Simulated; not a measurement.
**AlGaN$_{2}$: density, localisation and related maps**

Input file:

```
crystal:
  lattice:
    - [3.1408770487, 0.0, 0.0]
    - [0.0, 3.1408770487, 0.0]
    - [0.0, 0.0, 4.42383794]
  atoms:
    - { symbol: Al, position: [0.5084423885, 0.5084423885, 0.5] }
    - { symbol: Ga, position: [-0.0045999218, -0.0045999218, 0.0] }
    - { symbol: "N", position: [0.4995118549, 0.0071228077, 0.73826481] }
    - { symbol: "N", position: [0.0071228077, 0.4995118549, 0.26173519] }
basis:
  ecutwfc: 420
kpoints:
  mp_grid: { grid: [8, 8, 6] }
hamiltonian:
  xc: lda
scf:
  occupations: { method: gaussian, width: 0.05 }
output:
  forces: true
  stress: true
  eigenvalues: true
  write_density: true
  write_potential: true
  elf: true
  volumetric_format: npy
```

Run with:

```sh
dft run input.yaml --threads 2 --pin off --max-ram 5120MiB --backend cpu --events-out ev --progress --plain --runs-dir out
```

Below, planes, directions and counts refer to the conventional cell (a = 4.44 Å, b = 4.44 Å, c = 4.42 Å, α = 90.00°, β = 90.00°, γ = 90.00°).

Space group C2; a cell that goes back to a database of computed crystals (as listed there, or changed since), not necessarily the ambient phase; not relaxed (largest force 0.3 eV/Å); computed pressure about −5 GPa in this cell.

Computed with an electronic-structure code, DFT LDA, scalar-relativistic, plane waves, PAW.

In a PAW calculation such maps are meaningful between the atoms, not at the nuclei.

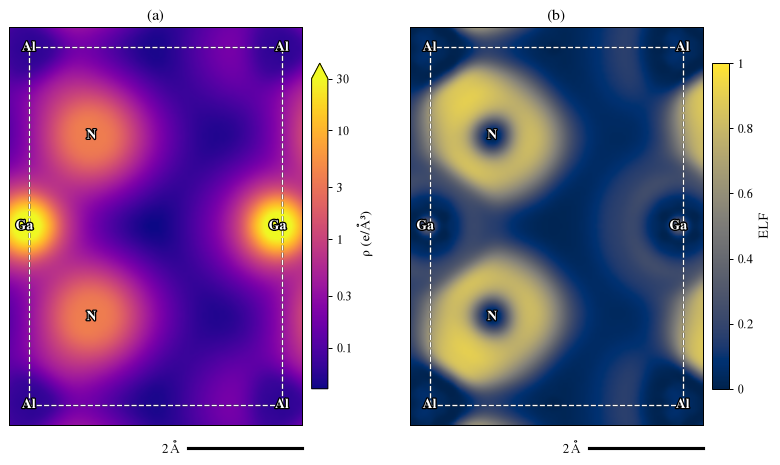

Figure 1. (a) valence pseudo-density; (b) electron localisation function on the (101) plane of the conventional cell.

Read the bonding off the picture.

Atoms in the plane: Al, Ga and N. Al–N (1.89 Å): ρ is about 0.7 e/Å³ halfway; the ELF peaks at about 0.90 between the atoms (a shared but strongly polarised pair). Ga–N (1.96 Å): ρ is about 0.72 e/Å³ halfway; the ELF peaks at about 0.85 in the valence shell of N, 0.7 Å from its nucleus, and is about 0.45 at the midpoint. Between the atoms the lowest density in this plane is 0.04 e/Å³.

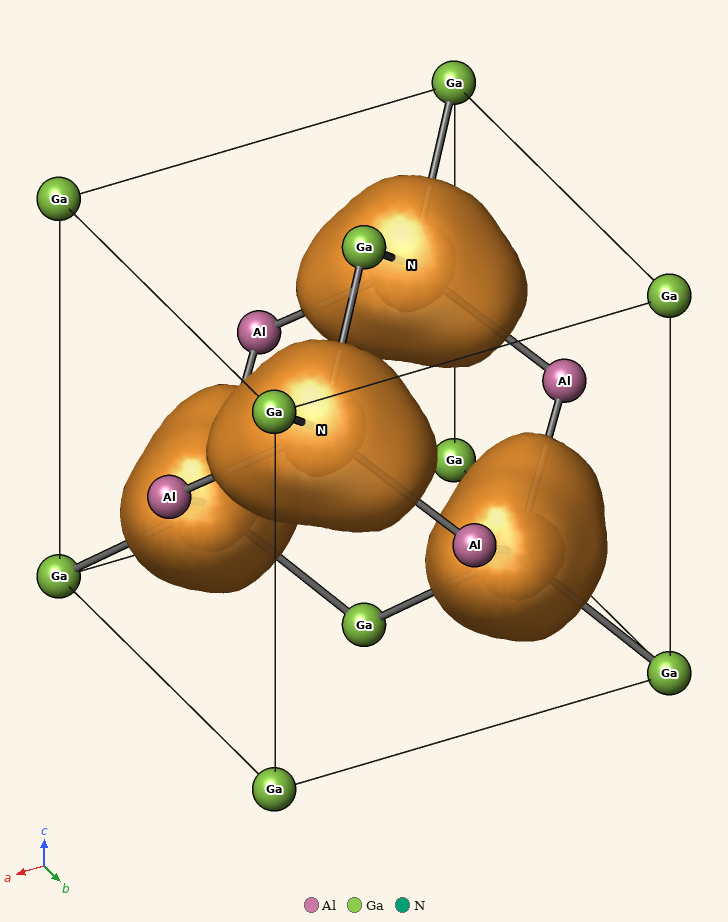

Figure 2. Isosurface of the ELF at 0.7 (orange), seen at an oblique angle. Only the valence region is drawn (cores and ρ < 0.01 e/Å³ removed). Sticks mark near contacts.

Describe the localisation domains.

At this value the surface marks out four regions on N in which the atom's valence shell and bonds are merged, counted in one cell of 8 atoms. Any copies at cell faces, edges or corners count once. Along the contacts the grid gives the following. Ga–N (1.94 Å): the ELF peaks at about 0.85 in the valence shell of N, 0.7 Å from its nucleus, and is about 0.45 at the midpoint.

Does the calculation give a band gap?

It is gapped, with a Kohn–Sham gap of 2.9 eV at the computed k-points, an upper bound to the gap of this method.

Time and hardware: the LDA single point behind this (4 atoms in its input) took 4.4 s on 2 threads of Arm Neoverse V2, with a peak memory of 0.38 GiB. The host was shared, and the program was a development build.
